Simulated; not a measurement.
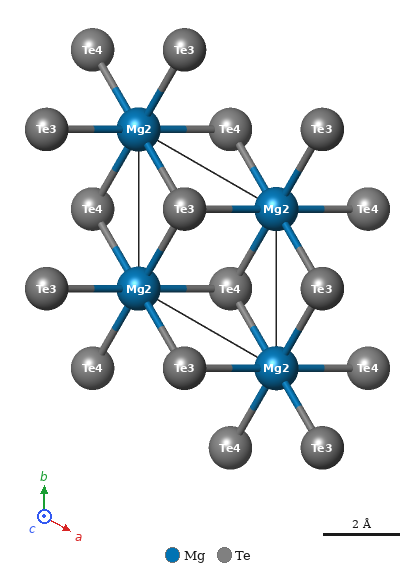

Starting structure of crystalline MgTe (built on the database structure type). Style: ball-and-stick. Shown: the cell of the calculation, along the c axis.

These are results of DFT, r2SCAN, plane waves, PAW, not measurements.

Input file:
```yaml
crystal:
  lattice:
    - [4.2344268506, 0.0, 0.0]
    - [-2.1172134253, 3.6671212231, 0.0]
    - [0.0, 0.0, 6.878470606]
  atoms:
    - { symbol: Mg, position: [0.0, 0.0, 0.5] }
    - { symbol: Mg, position: [0.0, 0.0, 0.0] }
    - { symbol: Te, position: [0.3333333333, 0.6666666667, 0.25] }
    - { symbol: Te, position: [0.6666666667, 0.3333333333, 0.75] }
kpoints:
  mp_grid: { grid: [6, 6, 4] }
hamiltonian:
  xc: r2scan
scf:
  occupations: { method: fermi_dirac, width: 0.02 }
relax:
  f_tol: 0.005
  cell: {}
```

Command:
```bash
dft run input.yaml --threads 2 --pin off --max-ram 2211MiB --backend cpu --events-out ev --progress --plain --runs-dir out
```

Where does the relaxation end?

Answer. No atom moves by more than 0.005 Å relative to the cell. The volume changes by −1.4 %, with a = b 4.234 → 4.210 Å (−0.6 %), c 6.878 → 6.861 Å (−0.3 %). Among the contacts that change: Mg1–Te3 2.989 → 2.975 Å. The space group stays P6_3/mmc (No. 194). The energy falls by 0.8 meV per atom in 2 accepted moves (3 points after the start). All forces vanish by symmetry, so only the cell relaxes. Pressure: −0.68 GPa at the start and 0.00 GPa at the end. The SCF was repeated once at an unchanged geometry on a basis and grid sized afresh for the cell, which shifted the energy by less than 0.05 meV per atom at most.

The r2SCAN relaxation behind this (4 atoms in its input) took 14 s (wall time) on 2 threads of Arm Neoverse V2, with a peak memory of 0.64 GiB. The host was shared, and the program was a development build.
